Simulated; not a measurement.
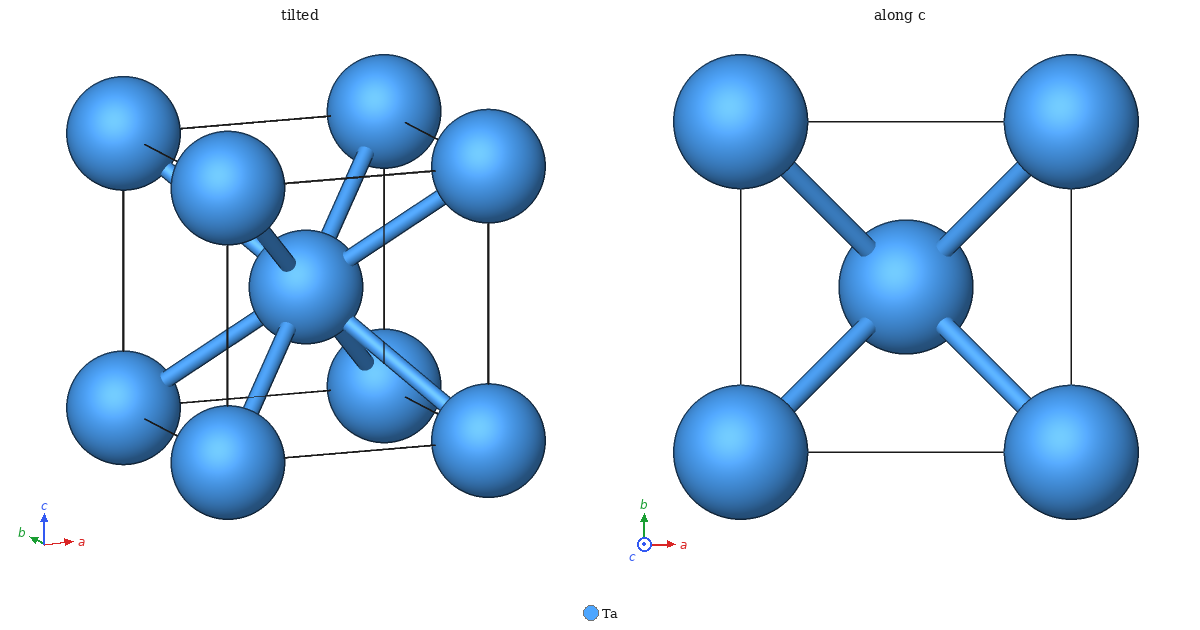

The crystal in a ball-and-stick representation, seen slightly off an axis and along the c axis. The conventional unit cell is drawn as a box.

State composition, symmetry and coordination.

The element is tantalum. The symmetry is that of Im-3m (No. 229), on a body-centred cubic lattice. Among the common structure types it is body-centred cubic (W type). The cell holds two atoms. About every Ta there are eight Ta in a cubic arrangement. Some metal-metal contacts may not be counted. The bonds build a three-dimensional framework.

The structure was taken from a structure as deposited in the Crystallography Open Database. It was relaxed with DFT PBE, scalar-relativistic, plane waves, PAW under a constraint or pressure on the cell, so some stress remains.

At this level of theory the cell isn't at rest (compressed, at 18 GPa), so its distances can differ from those at equilibrium, the more so the softer the solid.

The PBE cell relaxation behind this took 14 s of wall time on one thread of AMD EPYC 7R43 (Zen 3), with a peak memory of 0.41 GiB. Launch command: `dft run input.yaml --threads 1 --pin off --max-ram 3072MiB --backend cpu --events-out ev --progress --plain --runs-dir out`. The host was shared, and the program was a development build.
